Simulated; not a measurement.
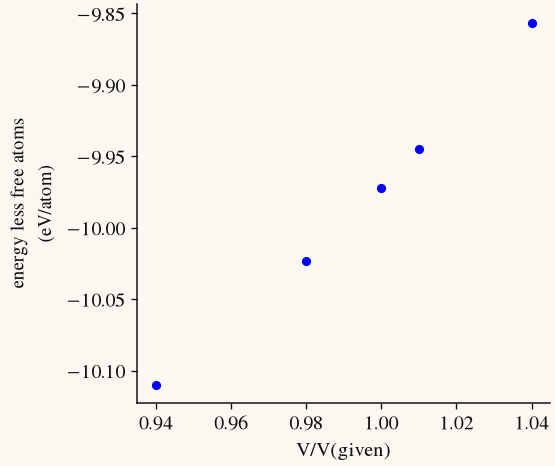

The figure shows the energy less free atoms against V/V(given).

Calculation: periodic Kohn-Sham DFT of a crystal at fixed atoms, scaled to the stated factor times the given cell; pressure positive in compression, energy less spherical unpolarised free atoms. Level: LDA.

For which of these solids was it computed?
A. B₂W, P6/mmm (No. 191), 8.0 Å³/atom
B. Nb₃Si, Pm-3m (No. 221), 18.8 Å³/atom
C. Zr₂Cu, I4/mmm (No. 139), 19.3 Å³/atom

Answer. B, Nb₃Si: energy less free atoms from −10.1098 eV/atom to −9.8564 eV/atom. The others give: Zr₂Cu, energy less free atoms from −7.0820 eV/atom to −7.0244 eV/atom; B₂W, energy less free atoms from −9.3084 eV/atom to −9.1677 eV/atom.

For B₂W, limits of the calculation: no spin-orbit coupling on heavy atoms; the atomic fractions, and in a volume scan the shape, are frozen while scaling, which makes layered, chain and framework solids too stiff.

For Nb₃Si, limits of the calculation: the volumes run don't bracket the minimum of the energy, so any equilibrium value is extrapolated.

For Zr₂Cu, limits of the calculation: the atomic fractions, and in a volume scan the shape, are frozen while scaling, which makes layered, chain and framework solids too stiff.

Time and hardware: 19 timed runs behind this (inputs of 3 to 4 atoms) took 47 s to 3.6 min of wall time each (median 61 s), on one thread of Arm Neoverse V1. Launch command: `dft run input.yaml --threads 1 --pin off --max-ram 4096MiB --backend cpu --events-out ev --progress --plain --runs-dir out`. The hosts were shared, so the times are rough. The program was a development build.
